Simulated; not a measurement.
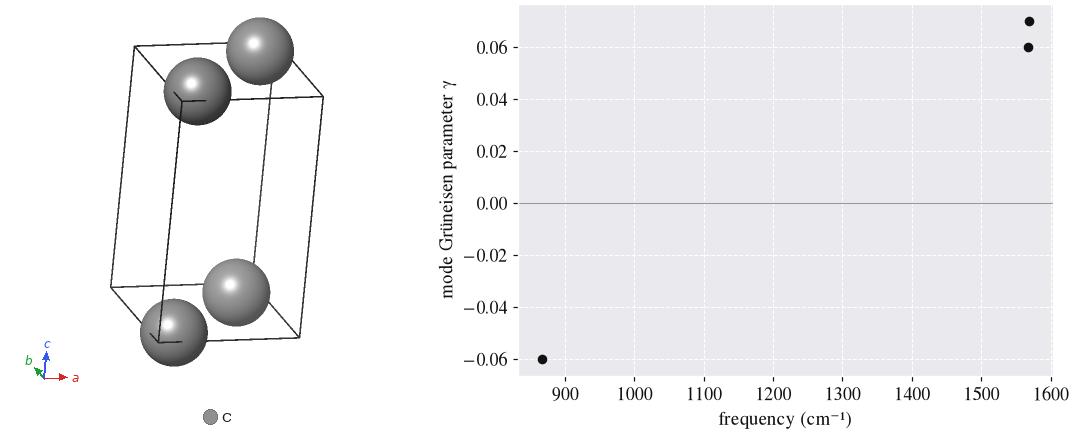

Calculation: mode Grüneisen parameters, minus d ln(frequency) over d ln(volume), from cells at 0.98 and 1.02 times the rest volume with shape and atoms relaxed, modes matched by rank; plane waves with PAW datasets, Γ-centred k mesh. Level: PBE with D3(BJ), no spin polarisation.

wave cutoff 420 eV; k mesh 14×14×8; occupations fixed; phonon method linear response; q mesh 1×1×1.

Structure:
```yaml
crystal:
  lattice:
    - [2.13467, -1.23246, -0.01097]
    - [2.13467, 1.23246, -0.01097]
    - [-1.40190, 0.00000, 3.38052]
  atoms:
    - { symbol: C, position: [0.83337, 0.83337, 0.00012] }
    - { symbol: C, position: [0.16663, 0.16663, 0.99988] }
```

Caption: Mode Grüneisen parameters against frequency for C, space group R-3m (No. 166). The cell is drawn beside the plot.

They run from −0.06 to 0.07; 1 of the 3 modes have negative values and soften under compression.

Caveats: a crossing between the sampled k points may be missed; response not fully shown to be converged on the k mesh.

Timing: 5 of the runs behind this needed 20 s to 2.3 min of wall time each (median 32 s), on one thread of Arm Neoverse V1 or Intel Xeon Platinum 8259CL (Skylake/Cascade Lake). The hosts were shared, and the program was a development build.
